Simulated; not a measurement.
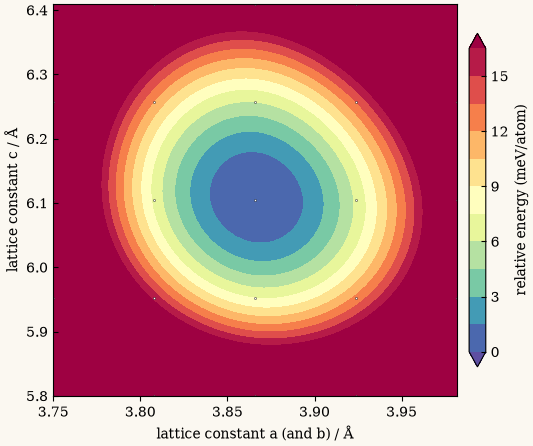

SnP (I4mm, No. 107; 2 atoms in the cell). The energy is mapped over the lattice constants a and c of the conventional cell. Coordinates scanned: (1) lattice constant a (and b); (2) lattice constant c. Nothing is relaxed (fractional coordinates fixed). The grid has 5 × 5 points. Points are written as (first, second). All energies are given in meV/atom relative to the lowest grid point. Computed with an electronic-structure code, DFT PBE, scalar-relativistic, plane waves, PAW. Settings: cutoff 420 eV, k-mesh 16×16×16, gaussian smearing 0.15 eV, no spin polarisation.

Drawn: filled contours, dots at the grid points, one colour for all values above the top of the scale. Between grid points the surface is interpolated.

### Estimate the position of the minimum and the force constants in these coordinates.

The interpolated minimum is at lattice constant a (and b) ≈ 3.866 Å, lattice constant c ≈ 6.104 Å. The curvatures there are about 7.9 eV/Å² and 1.1 eV/Å², with a cross term of about 0.3 eV/Å² (per cell of 2 atoms). Round the minimum the two coordinates are weakly coupled (coupling 0.09 in units of the two stiffnesses).

Time and hardware: the run behind this (2 atoms in its input) took 7.9 min on one thread of Arm Neoverse V2. The command was `dft run input.yaml --threads 1 --pin off --max-ram 2048MiB --backend cpu --events-out ev --progress --plain --runs-dir out`. The host was shared, and the program was a development build.
